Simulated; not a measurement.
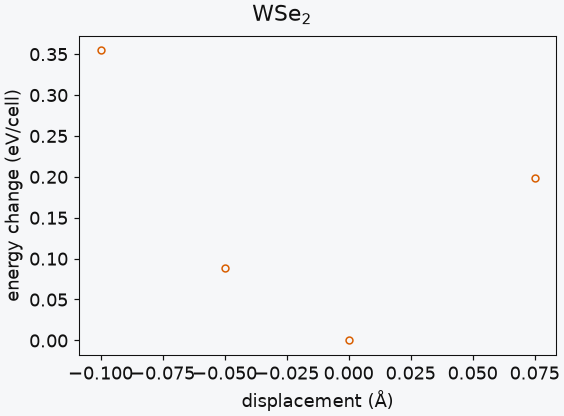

The figure shows the energy change against displacement for WSe₂, space group P-6m2 (No. 187).

Starting cell:
```
CELL_PARAMETERS angstrom
3.31442 0.00000 0.00000
-1.65721 2.87038 0.00000
0.00000 0.00000 29.80009
ATOMIC_POSITIONS crystal
W 0.66667 0.33333 0.00000
W 0.33333 0.66667 0.76994
W 0.33333 0.66667 0.23006
Se 0.33333 0.66667 0.05577
Se 0.66667 0.33333 0.82572
Se 0.66667 0.33333 0.28580
Se 0.33333 0.66667 0.94423
Se 0.66667 0.33333 0.71420
Se 0.66667 0.33333 0.17428
```

Computed with an electronic-structure code: all atoms of one element of a crystal moved along a line, all else fixed, by plane-wave density functional theory with PAW datasets, free energies less that of the undisturbed cell; scalar-relativistic. Level: r2SCAN, no spin polarisation.

wave cutoff 500 eV; k mesh 12×12×1; occupations Gaussian; smearing width 0.05 eV; k shift (0, 0, 0) (mesh steps); start relaxed; moved element W; direction (0, −0.755, 0.6558) (Cartesian unit vector).

Is the given structure stable along this path?

Answer. Yes: the energy rises on both sides of the starting structure, which is therefore a minimum along this path.

Run times: 4 of the runs behind this (r2SCAN single point; inputs of 9 atoms) took 47 s to 2.3 min of wall time each, on 2 threads of Arm Neoverse V1 or Arm Neoverse V2. Launch command: `dft run input.yaml --threads 2 --pin off --max-ram 5120MiB --backend cpu --events-out ev --progress --plain --runs-dir out`. The hosts were shared, so the times are rough. The program was a development build.
